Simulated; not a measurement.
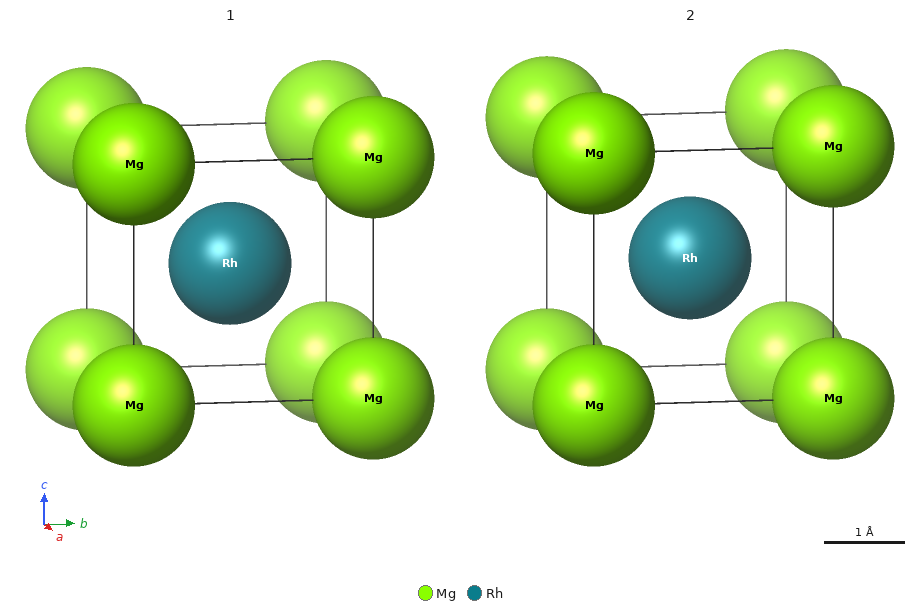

Two geometries of solid MgRh (set up in Pm-3m): one is the relaxed structure, the other was perturbed away from it. The picture is a spheres-only view of the cell of the calculation, seen slightly off an axis.

All numbers below come from an electronic-structure code, DFT PBEsol, scalar-relativistic, plane waves, PAW. (plane-wave cutoff 420 eV; k-point mesh 16 × 16 × 16; occupations gaussian; smearing width 0.1 eV; no spin polarisation)

**Which is the distorted one, and what does the distortion cost?**

Structure 2 is the perturbed one. Strain along c alone, +4.5 %, is applied. Symmetry leaves the atoms no freedom, so this is a single point. Among the bonded contacts that change: Mg–Mg 3.083 → 3.083 to 3.221 Å, Rh–Rh 3.083 → 3.083 to 3.221 Å, Mg–Rh 2.670 → 2.710 Å. The space group (tolerance 0.01 Å) goes from Pm-3m (No. 221) to P4/mmm (No. 123). It costs 14.9 meV per atom. The pressure goes from 0.0 to −5.0 GPa. The principal stresses (compression positive) are −6.8 GPa along c and −4.1 GPa across it. All forces vanish by symmetry.

Run times: of two of the runs behind this (PBEsol single point; inputs of 2 atoms), the shorter took 4.6 s of wall time and the longer 14 s, on one thread of Arm Neoverse V1. The hosts were shared, and the program was a development build.
